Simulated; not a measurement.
```yaml
crystal:
  lattice:
    - [2.54472, -2.54472, 0.00000]
    - [2.54472, 2.54472, 0.00000]
    - [0.00000, 0.00000, 5.03854]
  atoms:
    - { symbol: Zr, position: [0.00000, 0.00000, 0.00000] }
    - { symbol: Zr, position: [0.50000, 0.50000, 0.50000] }
    - { symbol: O, position: [0.00000, 0.50000, 0.25000] }
    - { symbol: O, position: [0.50000, 0.00000, 0.75000] }
    - { symbol: O, position: [0.50000, 0.00000, 0.25000] }
    - { symbol: O, position: [0.00000, 0.50000, 0.75000] }
```

Space group I4/mmm; changed on purpose from its base cell (strain -0.0100 x Voigt [0, 0, 1, 0, 0, 0], atoms carried along); computed pressure about 3 GPa in this cell.

The calculation used DFT r2SCAN, scalar-relativistic, plane waves, PAW.

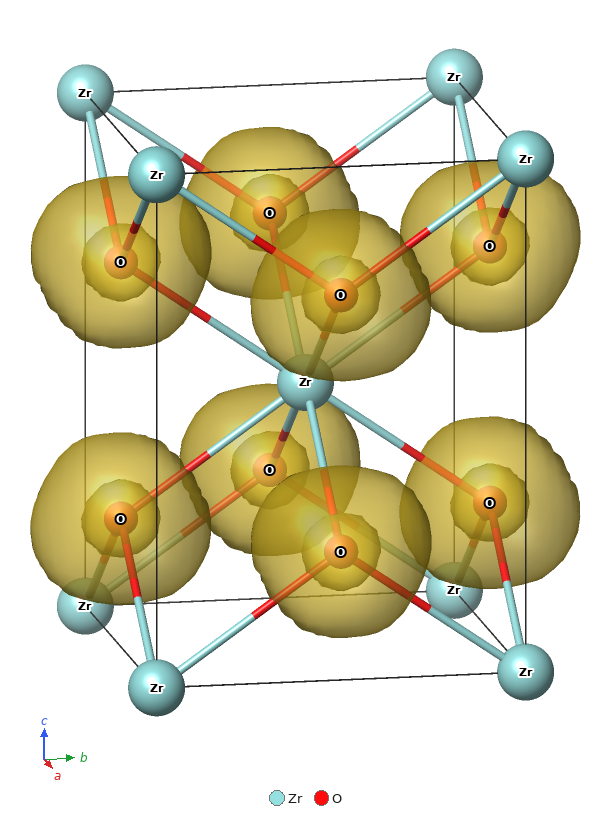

ZrO2. Isosurface of the ELF at 0.7 (yellow), seen slightly off an axis. Only the valence region is drawn (cores and ρ < 0.01 e/Å³ removed). Sticks mark near contacts.

> Identify the bonds, lone pairs and shells in this picture.

The ELF exceeds this value in four regions wrapped around O (the valence shell of each), counted in one cell of 6 atoms. Any copies at cell faces, edges or corners count once. Along the contacts the grid gives the following. Zr–O (2.20 Å): the ELF peaks at about 0.85 in the valence shell of O, 0.6 Å from its nucleus, and drops to about 0.20 between the two atoms (no shared electron pair shows on this line).

Cost: the r2SCAN single point behind this (3 atoms in its input) needed 11 s (wall time) on one thread of Intel Xeon at 2.5 GHz (Skylake/Cascade Lake), with a peak memory of 0.43 GiB. The command was `dft run input.yaml --threads 1 --pin off --max-ram 2560MiB --backend cpu --events-out ev --progress --plain --runs-dir out`. The host was shared, so the time is rough. The program was a development build.
